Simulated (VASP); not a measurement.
# A series of single points on Ni

System: Ni (Im-3m, 1 atom in the cell).
Method: Kohn-Sham DFT of a periodic cell, PBEsol, VASP PAW PBE potentials, recommended, spin-polarised (VASP 6.6.1).

The 7 runs differ only in the geometry, by an even scaling of the cell at fixed fractional positions. The structure derives from a Materials Project entry.

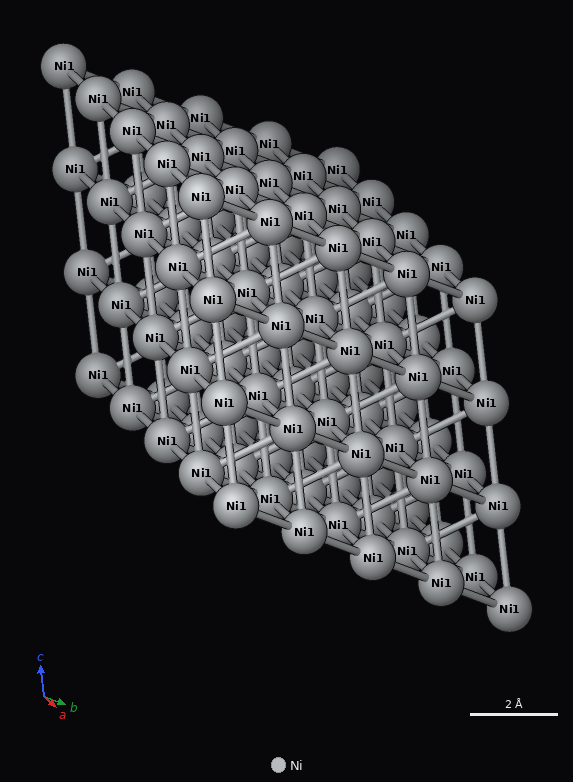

Figure 1. The structure of run 4 (ball-and-stick view of the cell of the calculation, repeated 4 × 4 × 3, seen slightly off an axis; atoms are numbered from 1 in the order of the input).

**INCAR of run 4**
```
PREC     = Accurate       # precision mode
ENCUT    = 520            # plane-wave cutoff, eV
EDIFF    = 1E-7           # SCF threshold, eV
ISMEAR   = -1             # smearing method
SIGMA    = 0.05           # smearing width, eV
LREAL    = False          # projectors in reciprocal space
LASPH    = True           # aspherical terms in the spheres
NELM     = 120            # most SCF steps
ALGO     = Normal         # electronic algorithm
ISIF     = 2              # what is computed and relaxed
LWAVE    = False          # write WAVECAR
LCHARG   = False          # write CHGCAR
ISPIN    = 2              # spin polarisation
MAGMOM   = 1              # initial moments
LORBIT   = 11             # projections on sites
LMAXMIX  = 4              # l up to which the mixer works
GGA      = PS             # functional
NBANDS   = 15             # bands
```

**KPOINTS of run 4**
```
Automatic mesh
0
Gamma
  13 13 13
```

**POSCAR of run 4**
```
Ni
1.0
   -1.3837154700      1.3837154700      1.3837154700
    1.3837154700     -1.3837154700      1.3837154700
    1.3837154700      1.3837154700     -1.3837154700
Ni
1
Direct
    0.0000000000      0.0000000000      0.0000000000
```

Command:
```bash
cat potpaw_PBE.64/Ni/POTCAR > POTCAR
mpirun -np 1 vasp_std > vasp.out
```

Lattice vectors (Å) and fractional positions of run 4:
```
  -1.383715    1.383715    1.383715
   1.383715   -1.383715    1.383715
   1.383715    1.383715   -1.383715
Ni  0.000000  0.000000  0.000000
```

Run 2 differs from it as follows:
```diff
-   -1.3837154700      1.3837154700      1.3837154700
-    1.3837154700     -1.3837154700      1.3837154700
-    1.3837154700      1.3837154700     -1.3837154700
+   -1.3650143198      1.3650143198      1.3650143198
+    1.3650143198     -1.3650143198      1.3650143198
+    1.3650143198      1.3650143198     -1.3650143198
```

**Results, with one run withheld**

| run | volume per atom (Å³) | free energy per atom, from the lowest run given (meV) | pressure (GPa) |
| --- | --- | --- | --- |
| 1 | 9.962 | 18.08 | 12.06 |
| 2 | 10.174 | ? | ? |
| 3 | 10.385 | 0.00 | 1.91 |
| 4 | 10.597 | 0.42 | −2.47 |
| 5 | 10.809 | 6.29 | −6.34 |
| 6 | 11.021 | 17.01 | −9.85 |
| 7 | 11.233 | 32.03 | −12.92 |

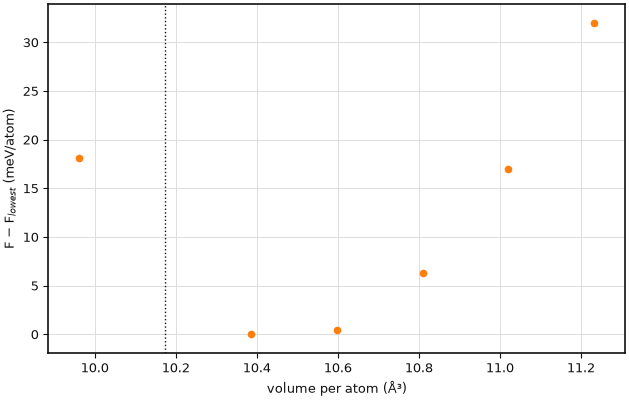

Figure 2. Free energy per atom of the runs given; the dotted line marks run 2.

What should run 2 give?

A cubic polynomial in V^(−2/3) (the Birch–Murnaghan form), fitted to the 6 runs given, misses them by at most 0.01 meV per atom. With x = V^(−2/3) − 0.20653 Å⁻², it reads F = 1.5024 − 1714.6 x + 3.6087e+05 x² + 5.8859e+05 x³ (meV per atom). At run 2 it gives 5.61 meV per atom, and the run itself gives 5.67. The slope of the fit gives a pressure −dF/dV of 6.74 GPa there, and the run prints 6.79 GPa. The fit has its minimum at 10.474 Å³ per atom, where V d²F/dV² gives 217 GPa: the bulk modulus at this level, since symmetry fixes the shape and the positions.

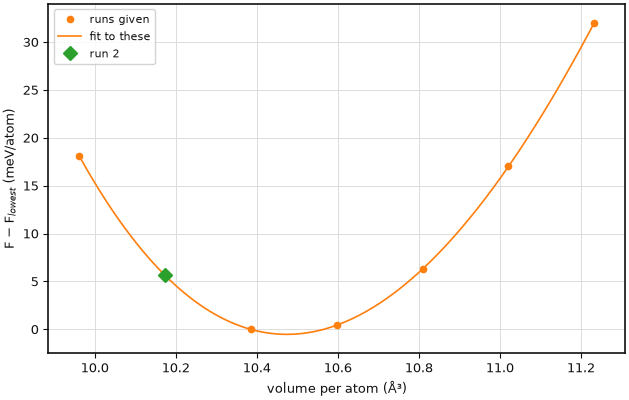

Figure 3. The fit and the withheld run.

**OSZICAR and lines of OUTCAR (run 2)**
```
N       E                     dE             d eps       ncg     rms          rms(c)
DAV:   1     0.316601832022E+02    0.31660E+02   -0.41809E+03  5412   0.881E+02
DAV:   2    -0.581122717341E+01   -0.37471E+02   -0.35021E+02  5726   0.162E+02
DAV:   3    -0.714790856793E+01   -0.13367E+01   -0.13191E+01  6237   0.298E+01
DAV:   4    -0.715479535978E+01   -0.68868E-02   -0.68859E-02  6083   0.207E+00
DAV:   5    -0.715486414640E+01   -0.68787E-04   -0.68786E-04  6365   0.184E-01    0.111E+01
DAV:   6    -0.631408943651E+01    0.84077E+00   -0.12558E+01  7098   0.399E+01    0.524E+00
DAV:   7    -0.605580088098E+01    0.25829E+00   -0.18971E+00  6517   0.140E+01    0.216E+00
DAV:   8    -0.603586431328E+01    0.19937E-01   -0.33958E-02  7071   0.133E+00    0.950E-01
DAV:   9    -0.603361678519E+01    0.22475E-02   -0.11444E-03  8159   0.194E-01    0.257E-01
DAV:  10    -0.603314029722E+01    0.47649E-03   -0.25667E-04  7801   0.103E-01    0.352E-02
DAV:  11    -0.603313983800E+01    0.45922E-06   -0.10765E-05  6980   0.227E-02    0.174E-02
DAV:  12    -0.603314083072E+01   -0.99272E-06   -0.36509E-06  7495   0.158E-02    0.397E-03
DAV:  13    -0.603314075202E+01    0.78697E-07   -0.46005E-08  4867   0.239E-03
   1 F= -.60331408E+01 E0= -.60254789E+01  d E =-.153236E-01  mag=     0.5422
[... from OUTCAR:]
  free energy    TOTEN  =        -6.03314075 eV
  energy without entropy =       -6.01781713  energy(sigma->0) =       -6.02547894
 E-fermi :  10.0038     XC(G=0): -13.8348     alpha+bet :-17.6059
  free  energy   TOTEN  =        -6.0331407520 eV
  energy  without entropy=       -6.0178171323  energy(sigma->0) =       -6.02547894
```

Wall time of the runs: PBEsol equation of state (6 runs), 11 to 13 s each; PBEsol single point, 12 s. They ran on one MPI rank of Intel Xeon 6975P-C (Granite Rapids). This isn't a like-for-like benchmark. The hosts were shared with other jobs.
